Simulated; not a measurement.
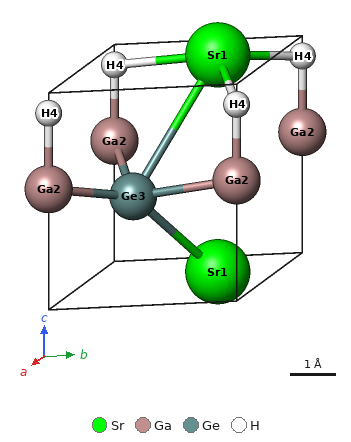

The input geometry of run A (ball-and-stick view of the cell of the calculation, seen slightly off an axis; atoms are numbered from 1 in the order of the input).

# SrGaGeH: a changed input and its effect

System: SrGaGeH (4 atoms in the cell).
Method of run A: DFT PBE, scalar-relativistic, plane waves, PAW, no spin polarisation.

The structure derives from an entry of the Crystallography Open Database. Text and figures count atoms from 1; the logs count them from 0 in places.

### Input file, run A
```yaml
crystal:
  lattice:
    - [4.2502, 0.0, 0.0]
    - [-2.1251, 3.6807811712, 0.0]
    - [0.0, 0.0, 5.0207]
  atoms:
    - { symbol: Sr, position: [0.3333333333, 0.6666666667, 0.0] }
    - { symbol: Ga, position: [0.0, 0.0, 0.5567] }
    - { symbol: Ge, position: [0.6666666667, 0.3333333333, 0.4352] }
    - { symbol: H, position: [0.0, 0.0, 0.9067] }
basis:
  ecutwfc: 420
kpoints:
  mp_grid: { grid: [9, 9, 8] }
hamiltonian:
  xc: pbe
scf:
  occupations: { method: gaussian, width: 0.02 }
output:
  forces: true
  stress: true
  eigenvalues: true
relax:
  adjacent_minimum: "off"
  f_tol: 0.01
  max_steps: 40
```

Command:
```bash
dft run input.yaml --threads 1 --pin off --max-ram 2560MiB --backend cpu --events-out ev --progress --plain --runs-dir out
```

Hardware: 1 thread of Intel Xeon (Sapphire Rapids), 64 GiB of memory available, shared host.

### Output, shortened to warnings, some set-up lines, iterations and results (run A)
```
Warning: output.stress: scf.convergence.dr2_threshold = 1e-7 eV (the SCF's general default) is looser than the 4e-10 eV advised for a printed stress (1e-10 eV for each atom of the cell: 4). What an SCF threshold leaves in a stress goes as its square root, and in the free energy as the threshold itself, and one threshold admits the most on a small cell: of the crystals measured, under no hybrid …
Basis set: ecut = 420 eV, 1511 PW (Γ), exchange–correlation on 60×60×72 points (8 copies of the dense FFT grid, shifted against one another)
Symmetry: 6 space group operations
k-points: 81 of 648 (time reversal used)
Initial density: superposition of atomic densities (neutral atoms: chi_scale 0, normalization atom), corrected by the library's trained network
[...]
SCF iter   1: F=—  HF=-11640.026759 eV  |F-HF|=—  |Δ(HF+E_count)|=         —  Δρ=2.63e-3  dr2=6.36e-3  ethr=1.77e-3  ⟨swp⟩=7.6  Hψ=10096  notcnv=0
SCF iter   2: F=—  HF=-11640.026245 eV  |F-HF|=—  |Δ(HF+E_count)|=   5.15e-4  Δρ=1.56e-3  dr2=2.21e-3  ethr=1.67e-5  ⟨swp⟩=2.1  Hψ=3884  notcnv=0
SCF iter   3: F=—  HF=-11640.026377 eV  |F-HF|=—  |Δ(HF+E_count)|=   1.32e-4  Δρ=7.83e-4  dr2=4.11e-4  ethr=5.83e-6  ⟨swp⟩=2.1  Hψ=3652  notcnv=0
SCF iter   4: F=—  HF=-11640.026003 eV  |F-HF|=—  |Δ(HF+E_count)|=   3.74e-4  Δρ=1.96e-4  dr2=5.42e-5  ethr=1.08e-6  ⟨swp⟩=2.0  Hψ=3257  notcnv=0
SCF iter   5: F=—  HF=-11640.026000 eV  |F-HF|=—  |Δ(HF+E_count)|=   2.21e-6  Δρ=7.51e-5  dr2=5.89e-6  ethr=1.43e-7  ⟨swp⟩=2.0  Hψ=3321  notcnv=0
[... 13 lines ...]
SCF iter   3: F=—  HF=-11640.026131 eV  |F-HF|=—  |Δ(HF+E_count)|=   7.93e-5  Δρ=1.13e-4  dr2=7.24e-6  ethr=8.03e-7  ⟨swp⟩=2.0  Hψ=2912  notcnv=0
SCF iter   4: F=—  HF=-11640.026110 eV  |F-HF|=—  |Δ(HF+E_count)|=   2.19e-5  Δρ=5.04e-5  dr2=1.71e-6  ethr=1.90e-8  ⟨swp⟩=2.0  Hψ=3311  notcnv=0
SCF iter   5: F=-11640.026108 eV  HF=-11640.026108 eV  |F-HF|=1.57e-8  |Δ(HF+E_count)|=   1.25e-6  Δρ=1.25e-5  dr2=8.26e-8  ethr=2.63e-10  ⟨swp⟩=5.5  Hψ=10468  notcnv=0
SCF 3 converged in 5 iterations: F = -11640.026108 eV  dr2 = 8.26e-8
relax step   3: F+E_penalty+E_count = -11640.02610831 eV  Δ(F+E_penalty+E_count) = -1.080e-4 eV  max|allowed force component| = 9.023e-3 eV/Å  Δτ_max = 0.0070 Å  (5 SCF …
SCF converged after 5 iterations
Free energy (F): -11640.026108 eV
Harris-Foulkes:  -11640.026108 eV  (|F-HF|=1.57e-8)
Internal energy: -11640.026108 eV  (E = F + TS)
E sigma→0 (E₀):  -11640.026108 eV
Fermi energy:    8.625287 eV
--- Per-component energies (eV) ---
  E_band       = -284.371135
  E_kinetic    = 486.108090
  E_local      = -5347.727411  (includes V_loc(G=0)·N_el)
  E_nonlocal   = 1044.647471
  E_hartree    = 2296.649864
  E_xc         = -327.709949
  E_vxc        = -297.305765  (∫ρ·V_xc dr)
  E_paw        = -6702.570872  (= ΣΔE_a)
  E_vpaw       = -763.396001  (= ΣTr[D̂ρ^β])
  E_aug_tail   = -0.001004  (compensation charges beyond the density's cutoff)
  E_ewald      = -3089.422298
  E_smearing   = -0.000000  (= −TS)
  E_closure    = 0.000000  (closes the sum)
  Σ components = -11640.026108   (vs F -11640.026108, Δ=0.00e0)
--- Forces (eV/Å), atoms counted from 1 ---
  atom   1  Sr     0.00000000     0.00000000    -0.00074854
  atom   2  Ga     0.00000000    -0.00000000     0.00616402
  atom   3  Ge    -0.00000000     0.00000000     0.00374768
  atom   4  H     -0.00000000     0.00000000    -0.00897592
  max |Σ_I F_I| component: 1.87e-4 eV/Å
--- Stress (GPa, compression-positive) ---
        0.118130       0.000000       0.000000
        0.000000       0.118130      -0.000000
        0.000000      -0.000000      -0.081124
  P = ⅓ Tr σ = 0.0517 GPa (0.517 kbar)
--- Relaxed structure (3 steps of the walk, 2 accepted, 0 SCFs on fresh bases) ---
  F+E_penalty+E_count = -11640.02610831 eV   max|allowed force component| = 9.023e-3 eV/Å
  atoms:
    - { symbol: Sr, position: [0.3333333333333333, 0.6666666666666667, -0.0013201556779343774] }
    - { symbol: Ga, position: [-3.975351606869563e-21, 1.5806191955173987e-35, 0.5566545324376616] }
    - { symbol: Ge, position: [0.6666666666666667, 0.33333333333333326, 0.4351769530571818] }
    - { symbol: H, position: [1.2141517952249595e-19, 5.45041101902551e-37, 0.9080886701830907] }
```

For run B the input was changed thus:
```diff
-    - { symbol: Sr, position: [0.3333333333, 0.6666666667, 0.0] }
-    - { symbol: Ga, position: [0.0, 0.0, 0.5567] }
-    - { symbol: Ge, position: [0.6666666667, 0.3333333333, 0.4352] }
-    - { symbol: H, position: [0.0, 0.0, 0.9067] }
+    - { symbol: Sr, position: [0.3333333333, 0.6666666667, 0.0], spin: 3.0 }
+    - { symbol: Ga, position: [0.0, 0.0, 0.5567], spin: 1.0 }
+    - { symbol: Ge, position: [0.6666666667, 0.3333333333, 0.4352], spin: 1.0 }
+    - { symbol: H, position: [0.0, 0.0, 0.9067], spin: 2.0 }
+  algorithm: density_mixing
+magnetization:
+  spin_polarized: true
```

What does this change do to the results?

The energy is the same within 0.01 meV per atom. With spin allowed, the absolute moment of the cell comes to 0.00 μB. The SCF takes 32 iterations over all geometry steps against 17. On the same kind of shared host run B took about 3.1 times as long. The two runs start from different initial densities, which also moves the count.

### Output, shortened to warnings, some set-up lines, iterations and results (run B)
```
Warning: output.stress: scf.convergence.dr2_threshold = 1e-7 eV (the SCF's general default) is looser than the 4e-10 eV advised for a printed stress (1e-10 eV for each atom of the cell: 4). What an SCF threshold leaves in a stress goes as its square root, and in the free energy as the threshold itself, and one threshold admits the most on a small cell: of the crystals measured, under no hybrid …
WARN: the starting moments were not kept: the SCF closed with an absolute magnetisation of 1.7e-5 μB, where they sum to 7 μB in size (4 sites). That is at most 0.1 of that sum. Measured as dr2_m measures the in/out step, that magnetisation stands 2.2e-11 eV from none, at or under the dr2_threshold of 2.5e-6 eV: it is no larger than a step whose dr2_m would equal this threshold. The system may …
Basis set: ecut = 420 eV, 1511 PW (Γ), exchange–correlation on 60×60×72 points (8 copies of the dense FFT grid, shifted against one another)
Symmetry: 6 space group operations
k-points: 81 of 648 (time reversal used)
Initial density: superposition of atomic densities (chi_scale 0.1, normalization cell, long waves kept (reshape's long-wave potential 0.06 eV rms))
[...]
SCF iter   1: F=—  HF=-11637.698252 eV  |F-HF|=—  |Δ(HF+E_count)|=         —  Δρ=1.07e-1 (↑1.07e-1 ↓9.25e-2)  dr2=2.17e0  dr2_m=6.83e0  M=0.078 μB ∫|m|=0.418 μB  β_m=0.30  …
SCF iter   2: F=—  HF=-11638.858040 eV  |F-HF|=—  |Δ(HF+E_count)|=    1.16e0  Δρ=7.23e-2 (↑7.23e-2 ↓6.97e-2)  dr2=9.18e-1  dr2_m=3.46e0  M=0.008 μB ∫|m|=0.291 μB  β_m=0.30  …
SCF iter   3: F=—  HF=-11639.351049 eV  |F-HF|=—  |Δ(HF+E_count)|=   4.93e-1  Δρ=5.15e-2 (↑4.73e-2 ↓5.15e-2)  dr2=7.70e-2  dr2_m=1.74e0  M=0.003 μB ∫|m|=0.210 μB  β_m=0.30  …
SCF iter   4: F=—  HF=-11639.676646 eV  |F-HF|=—  |Δ(HF+E_count)|=   3.26e-1  Δρ=3.56e-2 (↑3.42e-2 ↓3.56e-2)  dr2=2.62e-2  dr2_m=8.72e-1  M=0.001 μB ∫|m|=0.157 μB  β_m=0.30  …
SCF iter   5: F=—  HF=-11639.857833 eV  |F-HF|=—  |Δ(HF+E_count)|=   1.81e-1  Δρ=2.49e-2 (↑2.49e-2 ↓2.45e-2)  dr2=8.55e-3  dr2_m=4.38e-1  M=0.000 μB ∫|m|=0.120 μB  β_m=0.30  …
[... 28 lines ...]
SCF iter   6: F=-11640.026108 eV  HF=-11640.026108 eV  |F-HF|=2.50e-8  |Δ(HF+E_count)|=   1.31e-7  Δρ=4.64e-6 (↑4.64e-6 ↓3.42e-6)  dr2=1.36e-8  dr2_m=7.73e-9  M=0.000 μB …
SCF iter   7: F=-11640.026108 eV  HF=-11640.026108 eV  |F-HF|=9.50e-10  |Δ(HF+E_count)|=   3.73e-9  Δρ=9.94e-7 (↑9.94e-7 ↓8.34e-7)  dr2=1.01e-9  dr2_m=3.31e-10  M=0.000 μB …
SCF iter   8: F=-11640.026108 eV  HF=-11640.026108 eV  |F-HF|=2.78e-10  |Δ(HF+E_count)|=   1.18e-9  Δρ=3.58e-7 (↑2.76e-7 ↓3.58e-7)  dr2=1.87e-10  dr2_m=3.12e-11  M=0.000 μB …
SCF 3 converged in 8 iterations: F = -11640.026108 eV  dr2 = 1.87e-10
relax step   3: F+E_penalty+E_count = -11640.02610815 eV  Δ(F+E_penalty+E_count) = -1.067e-4 eV  max|allowed force component| = 9.073e-3 eV/Å  Δτ_max = 0.0070 Å  (8 SCF …
SCF converged after 8 iterations
Magnetization: 0.0000 μB (19.0000 up, 19.0000 down)
Absolute magnetization: 0.0000 μB (∫|ρ↑−ρ↓|, with the PAW one-centre terms)
Spin contamination: 0.0000 ħ² per cell (⟨S²⟩ above its minimum at these occupations)
Per-site moments (μB) at R_I (Å): [(-6.677303060426871e-8, 1.0294497068994088), (3.132601346814647e-9, 0.7278439581474635), (4.0991816614664223e-7, 1.0430121637940413), (-5.322229493213209e-7, 0.7278439581474635)]
Free energy (F): -11640.026108 eV
Harris-Foulkes:  -11640.026108 eV  (|F-HF|=2.78e-10)
Internal energy: -11640.026108 eV  (E = F + TS)
E sigma→0 (E₀):  -11640.026108 eV
Fermi energy:    8.625271 eV
--- Per-component energies (eV) ---
  E_band       = -284.374260
  E_kinetic    = 486.107567
  E_local      = -5347.726764  (includes V_loc(G=0)·N_el)
  E_nonlocal   = 1044.646520
  E_hartree    = 2296.650468
  E_xc         = -327.709789
  E_vxc        = -297.305541  (∫ρ·V_xc dr)
  E_paw        = -6702.569289  (= ΣΔE_a)
  E_vpaw       = -763.396048  (= ΣTr[D̂ρ^β])
  E_aug_tail   = -0.001004  (compensation charges beyond the density's cutoff)
  E_ewald      = -3089.423817
  E_smearing   = -0.000000  (= −TS)
  E_closure    = -0.000000  (closes the sum)
  Σ components = -11640.026108   (vs F -11640.026108, Δ=0.00e0)
--- Forces (eV/Å), atoms counted from 1 ---
  atom   1  Sr     0.00000000     0.00000000    -0.00080700
  atom   2  Ga     0.00000000    -0.00000000     0.00617628
  atom   3  Ge     0.00000000     0.00000000     0.00371041
  atom   4  H     -0.00000000     0.00000000    -0.00907134
  max |Σ_I F_I| component: 8.35e-6 eV/Å
--- Stress (GPa, compression-positive) ---
        0.118084       0.000000       0.000000
        0.000000       0.118084      -0.000000
        0.000000      -0.000000      -0.081380
  P = ⅓ Tr σ = 0.0516 GPa (0.516 kbar)
--- Relaxed structure (3 steps of the walk, 2 accepted, 0 SCFs on fresh bases) ---
  F+E_penalty+E_count = -11640.02610815 eV   max|allowed force component| = 9.073e-3 eV/Å
  atoms:
    - { symbol: Sr, position: [0.3333333333333333, 0.6666666666666667, -0.0013296915683904088] }
    - { symbol: Ga, position: [-3.82394964900932e-21, 1.144586313995358e-35, 0.5566562640776869] }
    - { symbol: Ge, position: [0.6666666666666667, 0.33333333333333326, 0.4351780809006956] }
    - { symbol: H, position: [1.2199891578633864e-19, 2.8887178400835227e-35, 0.9080953465900076] }
```

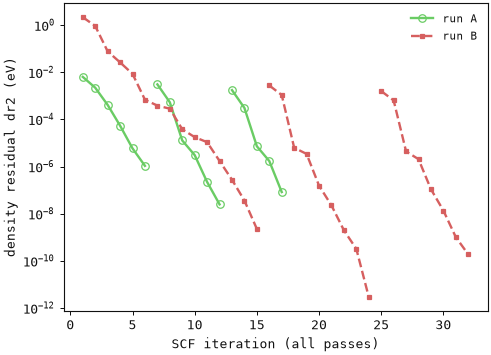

Convergence of the two runs: density residual dr2 against the SCF iteration. A break in a curve parts two SCF passes. Run A takes 17 iterations in all, and run B takes 32.

### The two runs side by side

| quantity | run A | run B |
| --- | --- | --- |
| outcome | converged | converged |
| free energy per atom (eV) | −2910.0065 | −2910.0065 |
| gap on the mesh (eV) | 0.42 | 0.42 |
| pressure (GPa) | 0.05 | 0.05 |
| largest force (eV/Å) | 0.009 | 0.009 |
| SCF iterations | 17 | 32 |
| irreducible k-points | 81 | 81 |
| net moment of the cell (μB) | – | 0.00 |
| absolute moment of the cell (μB) | – | 0.00 |
| wall time (shared host) | 33 s | 1.7 min |

For run A: Warnings: the SCF threshold is looser than advised for the printed stress. For run B: Warnings: some starting moments were not kept; the SCF threshold is looser than advised for the printed stress.
